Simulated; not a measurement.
A series of calculations on TiAl$_{2}$

## 1. Relaxation

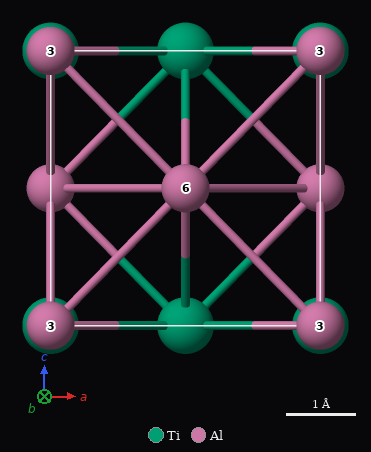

Starting structure of a crystal of TiAl₂ (set up in Cmmm) (coarse preliminary run). Style: ball-and-stick. Shown: the conventional cell (2 times the calculation's cell), along the b axis. Lengths and directions refer to the drawn axes.

Level of theory: DFT PBEsol, scalar-relativistic, plane waves, PAW.

Input
```yaml
crystal:
  lattice:
    - [1.97955, -6.0472, 0.0]
    - [1.97955, 6.0472, 0.0]
    - [0.0, 0.0, 4.0315]
  atoms:
    - { symbol: Ti, position: [0.649, 0.351, 0.0] }
    - { symbol: Ti, position: [0.351, 0.649, 0.0] }
    - { symbol: Al, position: [0.0, 0.0, 0.0] }
    - { symbol: Al, position: [0.824, 0.176, 0.5] }
    - { symbol: Al, position: [0.176, 0.824, 0.5] }
    - { symbol: Al, position: [0.5, 0.5, 0.5] }
basis:
  ecutwfc: 420
kpoints:
  mp_grid: { grid: [6, 6, 6] }
hamiltonian:
  xc: pbesol
scf:
  occupations: { method: gaussian, width: 0.1 }
output:
  forces: true
  stress: true
  eigenvalues: true
relax:
  adjacent_minimum: "off"
  f_tol: 0.05
  max_steps: 80
  cell: { stress_tol: 0.5 }
```

Launched with:
```bash
dft run input.yaml --threads 1 --pin off --max-ram 2560MiB --backend cpu --events-out ev --progress --plain --runs-dir out
```

### Where does the relaxation end?

The energy falls by 0.118 eV per cell of the calculation in 2 accepted moves (4 points after the start). The largest force component goes from 0.84 to 0.023 eV/Å. The pressure goes from −2.77 to 0.17 GPa. The line search rejected the trial step at point 1 of the run, counted from 0. The SCF was repeated once at an unchanged geometry on a basis and grid sized afresh for the cell, which shifted the energy by 0.8 meV per cell of the calculation at most. The largest moves relative to the cell, 0.090 Å, are those of Ti1 and Ti2. Ti2 goes along +b. By element the largest moves are Ti 0.090 Å, Al 0.036 Å. The drawn cell changes as follows: a 3.959 → 3.896 Å (−1.6 %), b 12.094 → 12.044 Å (−0.4 %), c 4.032 → 3.975 Å (−1.4 %); the volume changes by −3.4 %. Among the contacts that change: Ti1–Ti2 3.144 → 2.979 Å, Ti1–Al4 2.923 → 2.858 Å, Al4–Al6 2.907 → 2.852 Å, Ti1–Al5 2.844 → 2.790 Å. The space group stays Cmmm (No. 65).

After the run, drawn alike:

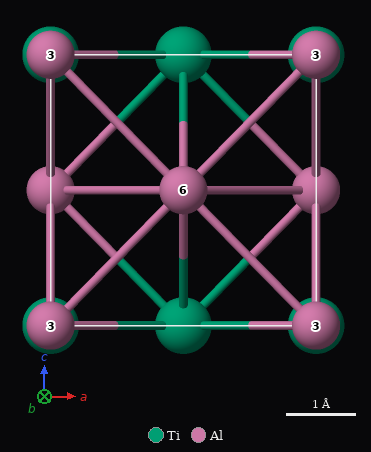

## 2. Relaxation

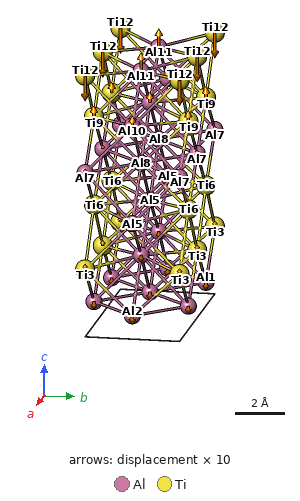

This is a relaxation of a slab of composition TiAl₂ (cut from the Cmmm phase). The starting structure is drawn; orange arrows show the displacements, 10 times their true length.

A ball-and-stick model of the 2 × 1 repeat of the cell, outlined in the plane, without the vacuum, seen slightly off an axis.

Case: (0 1 0) slab, atoms relaxed. The slab is the (0 1 0) face of TiAl2.

All numbers below come from an electronic-structure code, DFT PBEsol, scalar-relativistic, plane waves, PAW.

The input:
```yaml
crystal:
  lattice:
    - [3.9006678799, 0.0, 0.0]
    - [0.0, 3.9724249773, 0.0]
    - [0.0, 0.0, 25.1697036736]
  atoms:
    - { symbol: Al, position: [0.5, 0.0, 0.2979772864] }
    - { symbol: Al, position: [0.0, 0.5, 0.2979772864] }
    - { symbol: Ti, position: [0.0, 0.0, 0.3727834778] }
    - { symbol: Al, position: [0.5, 0.5, 0.3807725326] }
    - { symbol: Al, position: [0.0, 0.5, 0.4546078495] }
    - { symbol: Ti, position: [0.5, 0.0, 0.4625969043] }
    - { symbol: Al, position: [0.0, 0.0, 0.5374030957] }
    - { symbol: Al, position: [0.5, 0.5, 0.5374030957] }
    - { symbol: Ti, position: [0.5, 0.0, 0.612209287] }
    - { symbol: Al, position: [0.0, 0.5, 0.6201983419] }
    - { symbol: Al, position: [0.5, 0.5, 0.6940336588] }
    - { symbol: Ti, position: [0.0, 0.0, 0.7020227136] }
basis:
  ecutwfc: 420
kpoints:
  mp_grid: { grid: [9, 9, 1] }
hamiltonian:
  xc: pbesol
scf:
  occupations: { method: gaussian, width: 0.1 }
output:
  forces: true
  eigenvalues: true
  write_density: true
  write_potential: true
  elf: true
  volumetric_format: npy
relax:
  adjacent_minimum: "off"
  f_tol: 0.02
  max_steps: 60
efield:
  axis: 3
  dipole_correction: true
  ramp_width: 0.04
```

Launched with:
```bash
dft run input.yaml --threads 1 --pin off --max-ram 2560MiB --backend cpu --events-out ev --progress --plain --runs-dir out
```

**Atoms of which element are displaced furthest, and by how much?**

Titanium: up to 0.11 Å, against 0.08 Å for aluminium.

**Describe the change and its energy.**

The atom that moves furthest relative to the structure's centre is Ti12 (0.11 Å along the normal (−c)). Largest moves by element: Ti 0.11 Å, Al 0.08 Å. The lattice vectors keep their values. Among the contacts that change: Ti9–Ti12 2.986 → 2.867 Å, Al10–Ti12 2.861 → 2.749 Å, Al2–Ti3 2.737 → 2.782 Å, Al1–Ti3 2.711 → 2.753 Å. The energy falls by 89.3 meV per cell of the calculation in 3 geometry steps. Largest force component: 0.79 eV/Å at the start, 0.0084 eV/Å at the end. The run took 4.2 min on 1 thread of Intel(R) Xeon(R) Platinum 8488C (Sapphire Rapids), on a shared host, peak memory 0.75 GiB.

## 3. A change

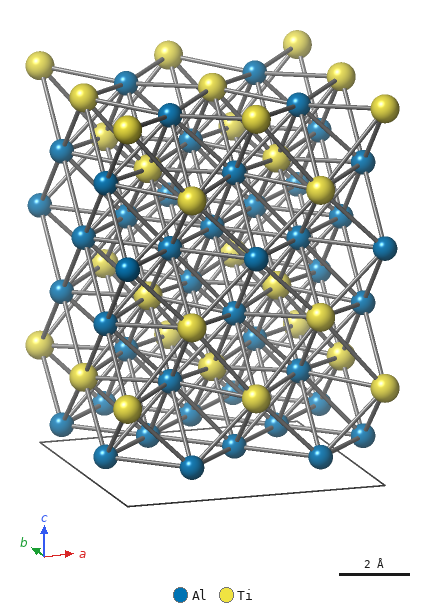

Reference structure: a (0 1 0) slab of TiAl2 as cut from the relaxed bulk. Style: ball-and-stick. Shown: the 2 × 2 repeat of the cell, outlined in the plane, without the vacuum, slightly off an axis.

Method: DFT PBEsol, scalar-relativistic, plane waves, PAW. (plane-wave cutoff 420 eV; occupations gaussian; smearing width 0.1 eV; no spin polarisation) The k-mesh is chosen for each cell (9×9×6, 9×9×1).

Now this is done to it. The atoms of the slab are relaxed at the bulk's in-plane cell.

### What is the effect?

The surface energy (mean of the two faces) falls from 1.92 to 1.87 J/m². The top spacing, between the TiAl and TiAl planes, goes from 2.06 to 2.00 Å (−3.0 %), the bottom one (Al2 to TiAl) from 1.98 to 2.02 Å (+1.7 %). The lattice vectors keep their values. A Ti atom moves most relative to the structure's centre: 0.11 Å along the normal (−c). By element the largest moves are Ti 0.11 Å, Al 0.08 Å. Among the bonded contacts that change: Ti–Ti 2.986 → 2.867 to 2.965 Å, Al–Ti 2.861 → 2.749 to 2.885 Å, Al–Ti 2.737 → 2.743 to 2.782 Å, Al–Ti 2.711 → 2.724 to 2.753 Å.

Drawn alike, the variant:

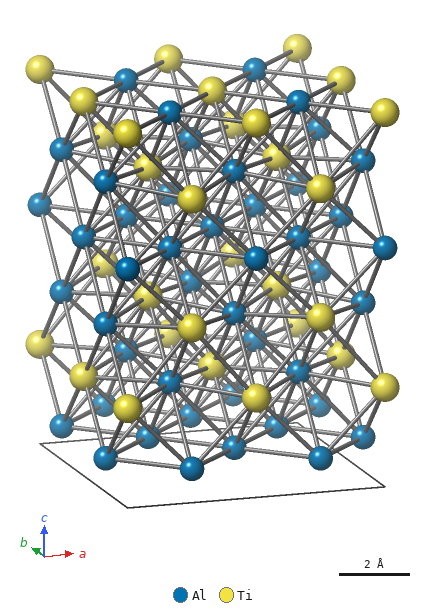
